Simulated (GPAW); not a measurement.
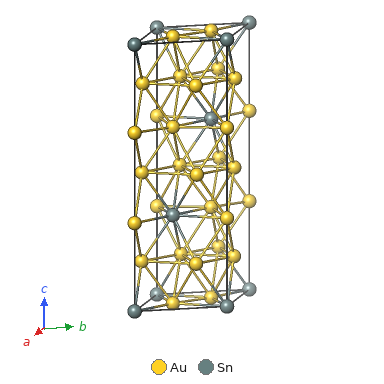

System: SnAu₅, space group R32 (No. 155). The picture shows the conventional cell.

The given structure:
```
Au Sn
1.0
     2.54600    1.46993    4.77767
    -2.54600    1.46993    4.77767
     0.00000   -2.93987    4.77767
Au Sn
5 1
Cartesian
  -1.6618 0.0000 7.1665
  0.8309 1.4391 7.1665
  0.8309 -1.4391 7.1665
  0.0000 0.0000 4.7399
  0.0000 0.0000 9.5931
  0.0000 0.0000 0.0000
```

How it was computed, with GPAW 26.7.0: PAW DFT in plane waves, on a grid or in atomic orbitals, no spin polarisation; energies at scaled volumes of the given cell, shape and fractions fixed, counted from the fit's minimum, third-order Birch-Murnaghan fit. Level: LDA.

- k mesh: 4×4×4
- occupations: Fermi–Dirac
- smearing width: 0.05 eV
- potentials: GPAW PAW data sets (gpaw data 1.2.1)
- wave cutoff: 600 eV
- program settings: basis pw

Describe the result: the energy and pressure against volume. The volume takes the values 16.81, 17.16, 17.52, 17.88, 18.24, 18.60, 18.95 Å³/atom.

A third-order Birch–Murnaghan fit gives V0 = 17.58 Å³/atom, B0 = 162 GPa and B′ = 6.1. The energy is 19.19 meV/atom at volume 16.81 Å³/atom and 45.28 meV/atom at 18.95 Å³/atom; the lowest computed point is at volume 17.52 Å³/atom (0.10 meV/atom), and no other minimum shows. The pressure falls from 8.30 GPa at volume 16.81 Å³/atom to −9.73 GPa at 18.95 Å³/atom, and changes sign near 17.58 Å³/atom.

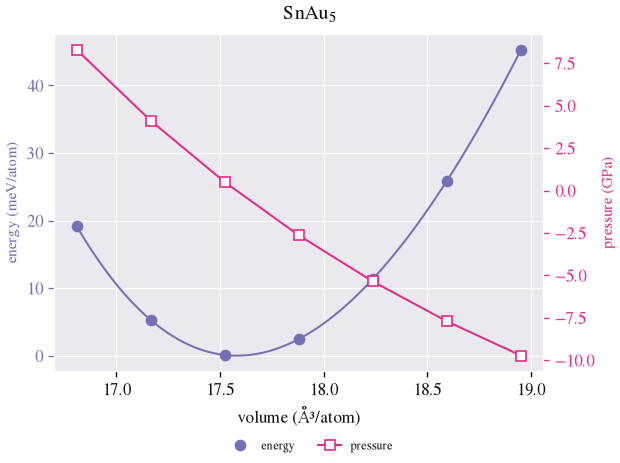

Keep in mind: coarse k mesh; spin-orbit coupling left out, heavy elements; the atomic fractions, and in a volume scan the shape, are frozen while scaling, which makes layered, chain and framework solids too stiff.

Timing: the LDA equation of state behind this (6 atoms in its input) took 9.6 min on one thread of Intel Xeon Platinum 8375C (Ice Lake). The host was shared with other jobs, which can slow a run.
